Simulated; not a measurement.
Si: several calculations on one system

Part 1: Vibrations

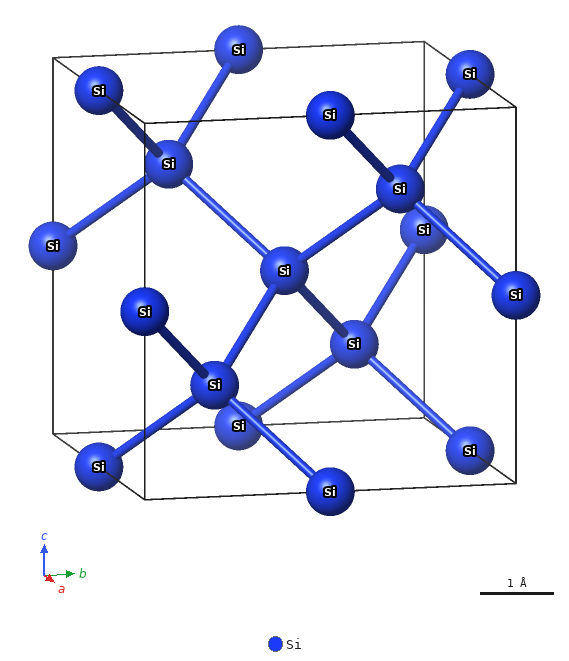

Normal modes of crystalline Si relaxed at 11 GPa, space group Fd-3m (No. 227), at the zone centre. A ball-and-stick model of the conventional cell (4 times the calculation's cell), seen slightly off an axis. Lengths and directions refer to the drawn axes.

Computed with DFT PBE, scalar-relativistic, plane waves, PAW.

Input file:
```yaml
crystal:
  lattice:
    - [0.0, 2.645364898, 2.645364898]
    - [2.645364898, 0.0, 2.645364898]
    - [2.645364898, 2.645364898, 0.0]
  atoms:
    - { symbol: Si, position: [0.5, 0.5, 0.5] }
    - { symbol: Si, position: [0.75, 0.75, 0.75] }
basis:
  ecutwfc: 420
kpoints:
  mp_grid: { grid: [12, 12, 12] }
hamiltonian:
  xc: pbe
scf:
  occupations: { method: fixed }
output:
  eigenvalues: true
phonons:
  method: dfpt
  dielectric: true
  rigid_motions: translations
  eigenvectors: true
```

Command:
```bash
dft run input.yaml --threads 1 --pin off --max-ram 1228MiB --backend cpu --events-out ev --progress --plain --runs-dir out
```

Frequencies are those without the non-analytic (LO–TO) term.

List the optical modes.

The calculation's cell holds 2 atoms, so there are 3 optical modes, in 1 level. The optical modes span T₂g. No level is unstable.

| level | symmetry | frequency (cm⁻¹) | activity |
| --- | --- | --- | --- |
| 1 | T₂g | 555 | Raman-active |

The modes drawn as arrows (one member of each degenerate set):

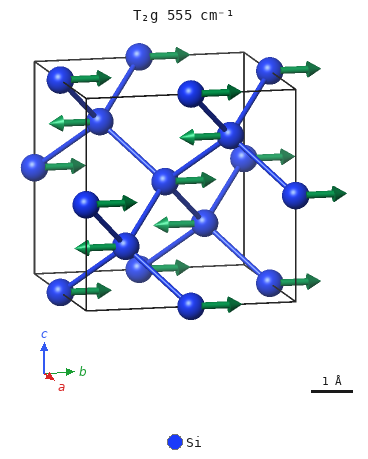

Part 2: Vibrations

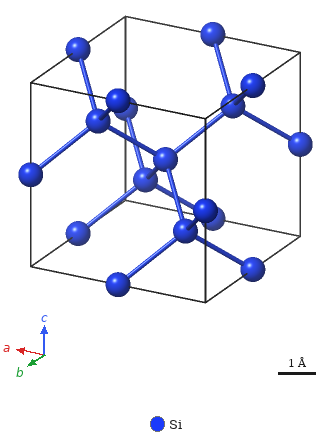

Lattice vibrations of solid Si relaxed at 5 GPa, at the zone centre. A ball-and-stick model of the conventional cell (4 times the calculation's cell), seen from a free direction. Lengths and directions refer to the drawn axes.

Computed with DFT PBE, scalar-relativistic, plane waves, PAW. (plane-wave cutoff 420 eV; k-point mesh 12 × 12 × 12; occupations fixed; target pressure 5 GPa; no spin polarisation)

Frequencies are those without the non-analytic (LO–TO) term.

Which optical modes does it have, at what frequencies, and is it stable there?

The calculation's cell holds 2 atoms, so there are 3 optical modes, in 1 level. The optical modes span T₂g. No level is unstable.

```json
{"level": "1", "symmetry": "T₂g", "frequency (cm⁻¹)": "528", "activity": "Raman-active"}
```

The modes drawn as arrows (one member of each degenerate set):

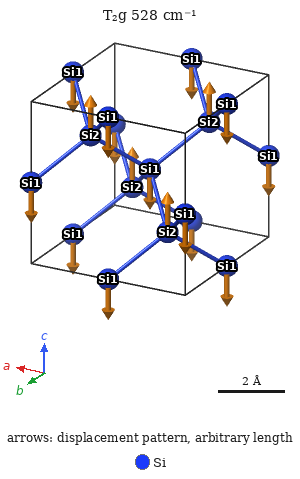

Part 3: One mode

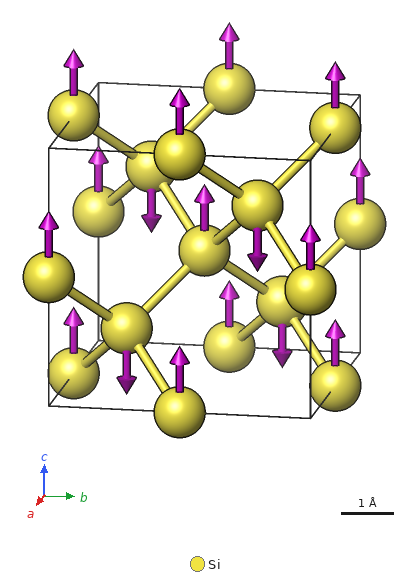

One vibrational mode of a crystal of Si relaxed at 22 GPa at the zone centre. Displacements are drawn as purple arrows; their common scale and sign are arbitrary. The picture is a ball-and-stick view of the conventional cell (4 times the calculation's cell), seen slightly off an axis. Lengths and directions refer to the drawn axes.

These are results of DFT PBE, scalar-relativistic, plane waves, PAW, not measurements.

Input file:
```yaml
crystal:
  lattice:
    - [0.0, 2.5821775002, 2.5821775002]
    - [2.5821775002, 0.0, 2.5821775002]
    - [2.5821775002, 2.5821775002, 0.0]
  atoms:
    - { symbol: Si, position: [0.5, 0.5, 0.5] }
    - { symbol: Si, position: [0.75, 0.75, 0.75] }
basis:
  ecutwfc: 420
kpoints:
  mp_grid: { grid: [12, 12, 12] }
hamiltonian:
  xc: pbe
scf:
  occupations: { method: fixed }
output:
  eigenvalues: true
phonons:
  method: dfpt
  dielectric: true
  rigid_motions: translations
  eigenvectors: true
```

Command:
```bash
dft run input.yaml --threads 1 --pin off --max-ram 1228MiB --backend cpu --events-out ev --progress --plain --runs-dir out
```

Frequencies are those without the non-analytic (LO–TO) term.

What mode is this, and where does it lie in the spectrum?

This is the T₂g mode (triply degenerate; one member of the set is drawn) at 17.9 THz, the only optical level, Raman-active by symmetry. All motion is along c; atoms of one kind move against one another, with no net shift of their sublattice.

Part 4: Softest mode

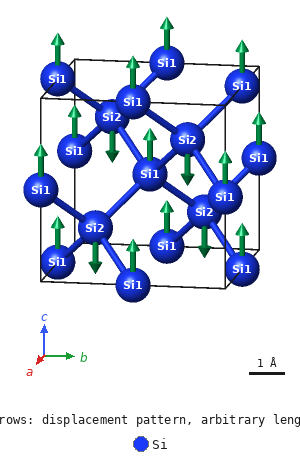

The lowest optical mode of a crystal of Si at 0.98 times its rest volume, space group Fd-3m (No. 227), at the zone centre. The green arrows are the displacements of the atoms (eigenvector over the root of the mass), of arbitrary overall length and sign. A ball-and-stick model of the conventional cell (4 times the calculation's cell), seen slightly off an axis. Lengths and directions refer to the drawn axes.

Computed with DFT PBE, scalar-relativistic, plane waves, PAW. Settings: plane-wave cutoff 420 eV; k-point mesh 10 × 10 × 10; occupations fixed; no spin polarisation.

Frequencies are those without the non-analytic (LO–TO) term.

Is this crystal at a minimum with respect to the drawn distortion?

Yes: this softest mode has a real frequency, and so have all others here. That speaks for this wave vector alone: the rest of the zone isn't judged here. This is the T₂g mode (triply degenerate; one member of the set is drawn) at 513 cm⁻¹, the only optical level, Raman-active by symmetry. All motion is along c; atoms of one kind move against one another, with no net shift of their sublattice.

Run times: 4 timed runs behind this (PBE phonon) took 61 to 91 s of wall time each, on one thread of Arm Neoverse N1. The hosts were shared, and the program was a development build.
